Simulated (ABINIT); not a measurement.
## Optical-spectrum calculation of Bi2Pd (part 2 of 2)

Bi2Pd (3 atoms in the cell); Kohn-Sham DFT of a periodic cell, PBEsol, PseudoDojo NC SR PBEsol v0.4.1 standard, no spin polarisation (ABINIT 10.8.3); cutoff 1006.82 eV, 12×12×12 k-mesh, fermi-dirac of 0.1 eV. The structure derives from an entry of the Crystallography Open Database.

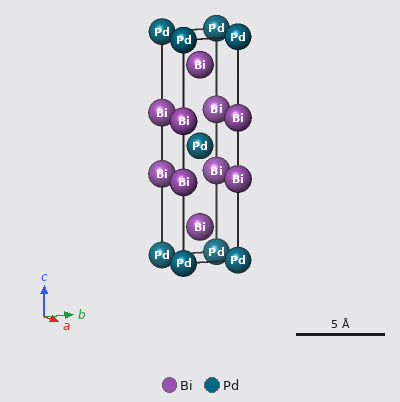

**Figure 1.** The structure (spheres-only view of the cell 2 times as large as that of the calculation, set on its symmetry axes, seen slightly off an axis). An atom can appear more than once, as a periodic image.

Output, continued:
```
 cartesian forces (eV/Angstrom) at end:
    1     -0.00000000000000    -0.00000000000000    -0.08541274819935
    2      0.00000000000000     0.00000000000000     0.08541274819935
    3      0.00000000000000    -0.00000000000000    -0.00000000000000
 frms,max,avg= 4.0263956E-02 8.5412748E-02   0.000E+00  0.000E+00  0.000E+00 e/A
 length scales= 13.063885167800 13.063885167800 13.063885167800 bohr
              =  6.913110311964  6.913110311964  6.913110311964 angstroms
 Fermi (or HOMO) energy (hartree) =   0.30232   Average Vxc (hartree)=  -0.42747
 Eigenvalues (hartree) for nkpt= 163  k points:
 kpt#   1, nband= 29, wtk=  0.00058, kpt=  0.0000  0.0000  0.0000 (reduced coord)
  -2.80595   -1.54881   -1.54809   -1.54809   -0.55029   -0.54995   -0.54725   -0.54522
  -0.54310   -0.54310   -0.54236   -0.54236   -0.54155   -0.54113   -0.19731   -0.12775
   0.07161    0.16039    0.18719    0.18719    0.20036    0.20952    0.36460    0.39468
   0.39468    0.41884    0.41884    0.46966    0.52406
      occupation numbers for kpt#   1
   2.00000    2.00000    2.00000    2.00000    2.00000    2.00000    2.00000    2.00000
   2.00000    2.00000    2.00000    2.00000    2.00000    2.00000    2.00000    2.00000
   2.00000    2.00000    2.00000    2.00000    2.00000    2.00000    0.00000    0.00000
   0.00000    0.00000    0.00000    0.00000    0.00000
 prteigrs : prtvol=0 or 1, do not print more k-points.

--- !EnergyTerms
iteration_state     : {dtset: 1, }
comment             : Components of total free energy in Hartree
kinetic             :  1.23879336551346E+02
hartree             :  7.26188605235367E+01
xc                  : -6.34897503180604E+01
Ewald energy        : -1.92799999275009E+02
psp_core            :  1.08548039341738E+01
local_psp           : -2.20377225339901E+02
non_local_psp       : -2.94281825249764E+01
internal            : -2.98742156448891E+02
'-kT*entropy'       : -1.49360553047536E-03
total_energy        : -2.98743650054421E+02
total_energy_eV     : -8.12922885016505E+03
band_energy         : -2.32205198601497E+01
...

 Cartesian components of stress tensor (hartree/bohr^3)
  sigma(1 1)=  3.61984226E-05  sigma(3 2)=  0.00000000E+00
  sigma(2 2)=  3.61984226E-05  sigma(3 1)=  0.00000000E+00
  sigma(3 3)=  5.16992147E-05  sigma(2 1)=  0.00000000E+00

-Cartesian components of stress tensor (GPa)         [Pressure= -1.2170E+00 GPa]
- sigma(1 1)=  1.06499436E+00  sigma(3 2)=  0.00000000E+00
- sigma(2 2)=  1.06499436E+00  sigma(3 1)=  0.00000000E+00
- sigma(3 3)=  1.52104341E+00  sigma(2 1)=  0.00000000E+00

================================================================================
== DATASET  2 ==================================================================

--- !DatasetInfo
iteration_state: {dtset: 2, }
dimensions: {natom: 3, nkpt: 163, mband: 40, nsppol: 1, nspinor: 1, nspden: 1, mpw: 5370, }
cutoff_energies: {ecut:  37.0, pawecutdg:  -1.0, }
electrons: {nelect:   4.80000000E+01, charge:   0.00000000E+00, occopt:   3.00000000E+00, tsmear:   3.67493222E-03, }
meta: {optdriver: 0, ionmov: 0, optcell: 0, iscf: -3, paral_kgb: 0, }
...

 mkfilename : getden/=0, take file _DEN from output of DATASET   1.

 Real(R)+Recip(G) space primitive vectors, cartesian coordinates (Bohr,Bohr^-1):
 R(1)= -3.1766296  3.1766296 12.2671571  G(1)=  0.0000000  0.1573995  0.0407592
 R(2)=  3.1766296 -3.1766296 12.2671571  G(2)=  0.1573995  0.0000000  0.0407592
 R(3)=  3.1766296  3.1766296-12.2671571  G(3)=  0.1573995  0.1573995  0.0000000
 Unit cell volume ucvol=  4.9515034E+02 bohr^3
 Angles (23,13,12)=  1.51853619E+02  1.51853619E+02  4.02271064E+01 degrees

 getcut: wavevector=  0.0000  0.0000  0.0000  ngfft=  72  72  72
         ecut(hartree)=     37.000   => boxcut(ratio)=   2.01326
--------------------------------------------------------------------------------

================================================================================

--- !BeginCycle
iteration_state: {dtset: 2, }
solver: {iscf: -3, nstep: 120, nline: 4, wfoptalg: 0, }
tolerances: {tolwfr: 1.00E-12, }
...

     iter   Etot(hartree)      deltaE(h)  residm     vres2
 Non-SCF case, kpt    1 (  0.00000  0.00000  0.00000), residuals and eigenvalues=
  7.18E-13  9.61E-13  5.00E-13  6.43E-13  3.54E-13  2.62E-13  2.89E-13  3.13E-13
  2.20E-13  3.14E-13  1.81E-13  1.42E-13  2.72E-13  2.00E-13  3.67E-13  5.19E-13
  3.66E-13  1.57E-13  9.26E-13  3.39E-13  2.35E-13  3.59E-13  4.43E-13  7.36E-13
  2.56E-13  2.24E-13  2.96E-13  4.13E-13  6.37E-13  5.90E-13  3.25E-13  4.52E-13
  4.13E-13  9.23E-13  7.89E-13  5.57E-13  1.68E-09  3.42E-08  1.25E-07  1.47E-06
 -2.8059E+00 -1.5488E+00 -1.5481E+00 -1.5481E+00 -5.5029E-01 -5.4995E-01
 -5.4725E-01 -5.4522E-01 -5.4310E-01 -5.4310E-01 -5.4236E-01 -5.4236E-01
 -5.4155E-01 -5.4113E-01 -1.9731E-01 -1.2775E-01  7.1608E-02  1.6039E-01
  1.8719E-01  1.8719E-01  2.0036E-01  2.0952E-01  3.6460E-01  3.9468E-01
  3.9468E-01  4.1884E-01  4.1884E-01  4.6966E-01  5.2406E-01  5.5544E-01
  6.2190E-01  6.2960E-01  7.2567E-01  7.3674E-01  7.3879E-01  7.3879E-01
  8.0679E-01  8.1807E-01  8.1807E-01  8.3764E-01
 prteigrs : prtvol=0 or 1, do not print more k-points.

--- !ResultsGS
iteration_state: {dtset: 2, }
comment   : Summary of ground state results
lattice_vectors:
- [ -3.1766296,   3.1766296,  12.2671571, ]
- [  3.1766296,  -3.1766296,  12.2671571, ]
- [  3.1766296,   3.1766296, -12.2671571, ]
lattice_lengths: [  13.06389,   13.06389,   13.06389, ]
lattice_angles: [151.854, 151.854,  40.227, ] # degrees, (23, 13, 12)
lattice_volume:   4.9515034E+02
convergence: {deltae:  0.000E+00, res2:  0.000E+00, residm:  9.998E-13, diffor:  0.000E+00, }
etotal    :  -2.98743650E+02
entropy   :   0.00000000E+00
fermie    :   3.02315406E-01
cartesian_stress_tensor: null
pressure_GPa: null
xred      :
- [  6.3700E-01,   6.3700E-01,   5.8616E-18, Bi]
- [  3.6300E-01,   3.6300E-01,   3.3403E-18, Bi]
- [  0.0000E+00,   0.0000E+00,   0.0000E+00, Pd]
cartesian_forces: null
force_length_stats: {min: null, max: null, mean: null, }
...

 Integrated electronic density in atomic spheres:
 ------------------------------------------------
 Atom  Sphere_radius  Integrated_density
    1        2.00000         10.71384432
    2        2.00000         10.71384432
    3        2.00000         15.29075406
================================================================================

 ----iterations are completed or convergence reached----

 Mean square residual over all n,k,spin=   46.963E-14; max=  99.980E-14
 reduced coordinates (array xred) for    3 atoms
       0.637000000000      0.637000000000      0.000000000000
       0.363000000000      0.363000000000      0.000000000000
       0.000000000000      0.000000000000      0.000000000000

 cartesian coordinates (angstrom) at end:
    1      0.00000000000000    -0.00000000000000     8.27017099454717
    2     -0.00000000000000     0.00000000000000     4.71282899689266
    3      0.00000000000000     0.00000000000000     0.00000000000000
 length scales= 13.063885167800 13.063885167800 13.063885167800 bohr
              =  6.913110311964  6.913110311964  6.913110311964 angstroms
 Eigenvalues (hartree) for nkpt= 163  k points:
 kpt#   1, nband= 40, wtk=  0.00058, kpt=  0.0000  0.0000  0.0000 (reduced coord)
  -2.80595   -1.54881   -1.54809   -1.54809   -0.55029   -0.54995   -0.54725   -0.54522
  -0.54310   -0.54310   -0.54236   -0.54236   -0.54155   -0.54113   -0.19731   -0.12775
   0.07161    0.16039    0.18719    0.18719    0.20036    0.20952    0.36460    0.39468
   0.39468    0.41884    0.41884    0.46966    0.52406    0.55544    0.62190    0.62960
   0.72567    0.73674    0.73879    0.73879    0.80679    0.81807    0.81807    0.83764
      occupation numbers for kpt#   1
   2.00000    2.00000    2.00000    2.00000    2.00000    2.00000    2.00000    2.00000
   2.00000    2.00000    2.00000    2.00000    2.00000    2.00000    2.00000    2.00000
   2.00000    2.00000    2.00000    2.00000    2.00000    2.00000    0.00000    0.00000
   0.00000    0.00000    0.00000    0.00000    0.00000    0.00000    0.00000    0.00000
   0.00000    0.00000    0.00000    0.00000    0.00000    0.00000    0.00000    0.00000
 prteigrs : prtvol=0 or 1, do not print more k-points.

--- !EnergyTerms
iteration_state     : {dtset: 2, }
comment             : Components of total free energy in Hartree
kinetic             :  1.23879335780372E+02
hartree             :  7.26188605235367E+01
xc                  : -6.34897503180604E+01
Ewald energy        : -1.92799999275009E+02
psp_core            :  1.08548039341738E+01
local_psp           : -2.20377225339901E+02
non_local_psp       : -2.94281819209881E+01
internal            : -2.98742156615877E+02
'-kT*entropy'       : -1.49360553249222E-03
total_energy        : -2.98743650221409E+02
...

--- !EnergyTermsDC
iteration_state     : {dtset: 2, }
comment             : '"Double-counting" decomposition of free energy'
band_energy         : -2.32205197492026E+01
Ewald energy        : -1.92799999275009E+02
psp_core            :  1.08548039341738E+01
xc_dc               : -9.35764413588461E+01
internal            : -2.98742156448884E+02
'-kT*entropy'       : -1.49360553249222E-03
total_energy_dc     : -2.98743650054417E+02
...

================================================================================
== DATASET  3 ==================================================================

--- !DatasetInfo
iteration_state: {dtset: 3, }
dimensions: {natom: 3, nkpt: 163, mband: 36, nsppol: 1, nspinor: 1, nspden: 1, mpw: 5370, }
cutoff_energies: {ecut:  37.0, pawecutdg:  -1.0, }
electrons: {nelect:   4.80000000E+01, charge:   0.00000000E+00, occopt:   3.00000000E+00, tsmear:   3.67493222E-03, }
meta: {optdriver: 8, wfk_task: 7, }
...

 mkfilename : getwfk/=0, take file _WFK from output of DATASET   2.

--------------------------------------------------------------------------------

 Computation of velocity matrix elements (DDK)

 Parameters extracted from the Abinit header:
    ecut:     37.0
    nkpt:    1728
    mband:   40
    nsppol:  1
    nspinor: 1
    useylm:  0
    inclvkb: 2
    bmin: 1, bmax: 40
    Computing diagonal and off-diagonal matrix elements
    Between band index bmin: 1, bmax: 40

== END DATASET(S) ==============================================================
================================================================================

 -outvars: echo values of variables after computation  --------
            acell      1.3063885168E+01  1.3063885168E+01  1.3063885168E+01 Bohr
           etotal1    -2.9874365005E+02
           etotal2    -2.9874365005E+02
           etotal3     0.0000000000E+00
            fcart1    -3.7561039456E-19 -5.2017068422E-19 -1.6610134974E-03
                       2.3105010490E-19  5.2017068422E-19  1.6610134974E-03
                       1.4456028966E-19 -4.9666533451E-31 -1.2861348336E-31
            fcart3     0.0000000000E+00  0.0000000000E+00  0.0000000000E+00
                       0.0000000000E+00  0.0000000000E+00  0.0000000000E+00
                       0.0000000000E+00  0.0000000000E+00  0.0000000000E+00
            rprim     -2.4316117100E-01  2.4316117100E-01  9.3901293380E-01
                       2.4316117100E-01 -2.4316117100E-01  9.3901293380E-01
                       2.4316117100E-01  2.4316117100E-01 -9.3901293380E-01
           strten1     3.6198422561E-05  3.6198422561E-05  5.1699214668E-05
                       0.0000000000E+00  0.0000000000E+00  0.0000000000E+00
           strten3     0.0000000000E+00  0.0000000000E+00  0.0000000000E+00
                       0.0000000000E+00  0.0000000000E+00  0.0000000000E+00
           xangst      1.0967297586E-16 -8.9966247085E-17  8.2701709945E+00
                      -8.9034077800E-19  1.2120391869E-17  4.7128289969E+00
                       0.0000000000E+00  0.0000000000E+00  0.0000000000E+00
             xred      6.3700000000E-01  6.3700000000E-01  5.8616088009E-18
                       3.6300000000E-01  3.6300000000E-01  3.3402888457E-18
                       0.0000000000E+00  0.0000000000E+00  0.0000000000E+00
 Calculation completed.
```

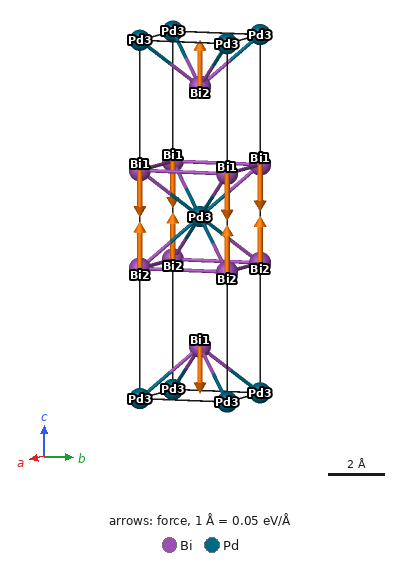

**Figure 2.** Forces on the atoms as orange arrows (ball-and-stick view of the cell 2 times as large as that of the calculation, set on its symmetry axes, seen slightly off an axis; atoms are numbered from 1 in the order of the input). The largest act on Bi1, Bi2 (0.09 eV/Å). The geometry is not a stationary point of this energy.

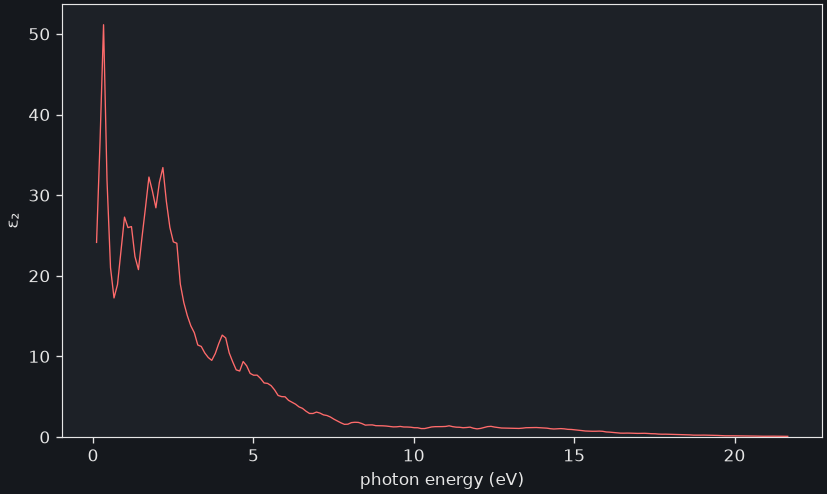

**Figure 3.** Imaginary part of the dielectric function (first component that the program prints). The highest peak, 51.1, lies at 0.33 eV.

The run was set up as follows.

Input:
```
# Datasets
ndtset 3

# Pseudopotentials
pp_dirpath "./"
pseudos "Bi.upf, Pd.upf"

# Structure
acell 13.0638851678 13.0638851678 13.0638851678
rprim
    -0.2431611710     0.2431611710     0.9390129338
     0.2431611710    -0.2431611710     0.9390129338
     0.2431611710     0.2431611710    -0.9390129338
ntypat 2
znucl 83 46
natom 3
typat 1 1 2
xred
   0.6370000000   0.6370000000            0.0
   0.3630000000   0.3630000000            0.0
            0.0            0.0            0.0

# Plane-wave basis
ecut 37.0

# k points
ngkpt 12 12 12
nshiftk 1
shiftk 0.0 0.0 0.0
istwfk *1

# Exchange and correlation
ixc -116133

# Bands and occupations
occopt 3
tsmear 0.1 eV

# SCF cycle
nstep 80

# Output
iomode 3
prteig 0
prtebands 0

# Dataset 1: ground state
nband1 29
tolvrs1 1.0e-12
prtden1 1
prtwf1 0
kptopt1 1

# Dataset 2: empty bands at fixed density
iscf2 -3
getden2 1
nband2 40
nbdbuf2 4
tolwfr2 1.0e-12
nstep2 120
prtden2 0
kptopt2 1

# Dataset 3: wave functions and velocity matrix elements in the full zone
optdriver3 8
wfk_task3 "wfk_optics_fullbz"
getwfk3 2
nband3 36
kptopt3 1
prtevk3 1
inclvkb3 2
```

File optic.abi:
```
&FILES
 ddkfile_1 = 'runo_DS3_1_EVK.nc',
 ddkfile_2 = 'runo_DS3_2_EVK.nc',
 ddkfile_3 = 'runo_DS3_3_EVK.nc',
 wfkfile = 'runo_DS3_WFK.nc'
/
&PARAMETERS
 broadening = 0.003675,
 domega = 0.002,
 maxomega = 0.8,
 scissor = 0.000000,
 tolerance = 0.002
/
&COMPUTATIONS
 num_lin_comp = 2,
 lin_comp = 11,33,
 num_nonlin_comp = 0
/
```

Command:
```bash
mpirun --bind-to none -np 4 abinit run.abi > log 2>&1
optic optic.abi > optic.log 2>&1
```

Key numbers:

| quantity | value |
| --- | --- |
| outcome | converged |
| space group (tolerance 0.01 Å) | I4/mmm (139) |
| electrons treated | 48 |
| free energy | −8129.2289 eV |
| Fermi energy | 8.226 eV |
| gap on the k-point mesh | none (metallic) |
| pressure | −1.22 GPa |
| largest force (length of the vector) | 0.085 eV/Å |
| hardware | 4 threads of Intel Xeon (Granite Rapids), 32 GiB of memory available, shared host |
| wall time | 14 min (CPU time 57 min) |
| peak memory | 8 GiB |

Remarks:

Further notes kept with the run: Slow version without MPI-IO support. Processors send data to master. Points of doubt noted for this run: no intraband term. Spin–orbit coupling is left out, which matters for Bi.
